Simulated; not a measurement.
Given this structure:

```
CELL_PARAMETERS angstrom
4.92332 0.00000 0.00000
0.00000 4.92332 0.00000
0.00000 0.00000 2.88492
ATOMIC_POSITIONS crystal
Nb 0.00000 0.00000 0.00000
Nb 0.50000 0.50000 0.50000
O 0.28901 0.28901 0.00000
O 0.71099 0.71099 0.00000
O 0.78901 0.21099 0.50000
O 0.21099 0.78901 0.50000
```

Give a crystallographic description of this input.

The material is NbO$_{2}$. Space group: P4_2/mnm (No. 136). Lattice: primitive tetragonal. Its structure type: rutile. The cell has 6 atoms, namely 2 Nb, 4 O. The neighbours of Nb are six O and two Nb (2.01 to 2.06 Å to O, 2.88 Å to Nb). The neighbours of O are three Nb at 2.01 to 2.06 Å. The bonds build a three-dimensional framework.

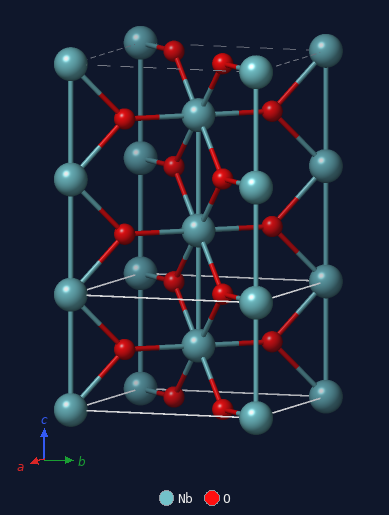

Structure drawing (ball-and-stick), viewed slightly off an axis. The conventional unit cell (solid box) is repeated to 1×1×3 cells. Colours: niobium teal, oxygen red.

The structure was taken from a structure listed in the Materials Project, with elements exchanged, so it need not be a known form of the compound. What is shown is the relaxed result from DFT PBEsol, scalar-relativistic, plane waves, PAW.

The PBEsol cell relaxation behind this (6 atoms in its input) took 61 s on one thread of Arm Neoverse V2, with a peak memory of 0.45 GiB. Command: `dft run input.yaml --threads 1 --pin off --max-ram 2560MiB --backend cpu --events-out ev --progress --plain --runs-dir out`. The host was shared, and the program was a development build.
